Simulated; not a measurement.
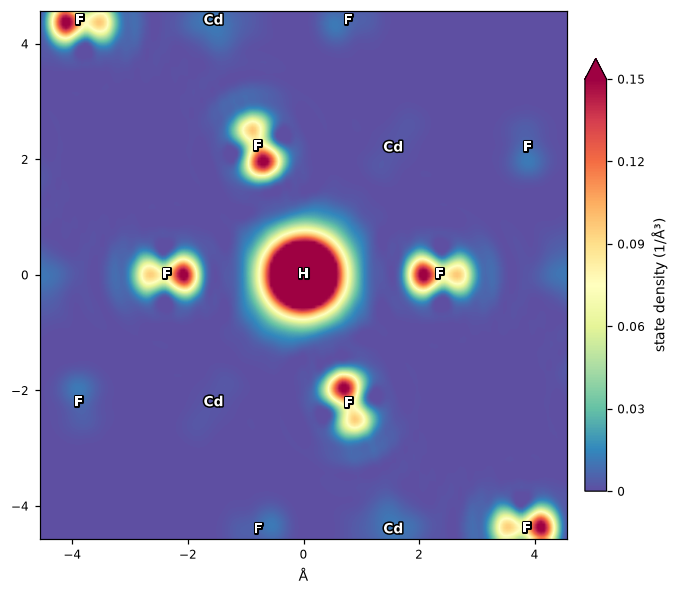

Figure 1: Interstitial H in CdF2 (36-site supercell, relaxed). Density of the Kohn–Sham states between −1.05 and −0.69 eV from the Fermi level (set midway between the highest filled and lowest empty level), scaled to one electron: a map on a plane through the defect site (centre) and two of its neighbours; periodic copies of the defect may show near the edges.

Host space group Fm-3m; k mesh 2×2×2, Gaussian smearing of 0.05 eV; spin-polarised. Periodic copies of the defect are only 7.6 Å apart, so its states may overlap. The defect started at one place with small seeded moments; other sites and spin states weren't tried.

The calculation used DFT PBE, scalar-relativistic, plane waves, PAW.

In a PAW calculation such maps are meaningful between the atoms, not at the nuclei.

Q: Describe this state.

A: The state is localised: about 85 % of it stands above the even share that like atoms far from the site hold, and about 90 % lies on the nine atoms within 2.4 Å of the site, out of 37. The largest shares are on the H atom at the site (50 %).
Shares are sums over atomic cells sized by the Bader volumes.
Projected on a minimal set of atomic orbitals, a measure other than the cells, its character is H 1s (60 %) and F 2p (35 %).
The window holds 1 spin-orbital, filled, all of one spin.
The perfect supercell's gap on this k mesh is 3.1 eV (semilocal functionals narrow gaps, and a coarse mesh can miss the band edges).

Run times: 58 s (state densities), 6.7 s (perfect supercell) and 88 s (neutral defect), on 4 threads of INTEL(R) XEON(R) PLATINUM 8581C CPU @ 2.10GHz (Emerald Rapids), on a shared host.
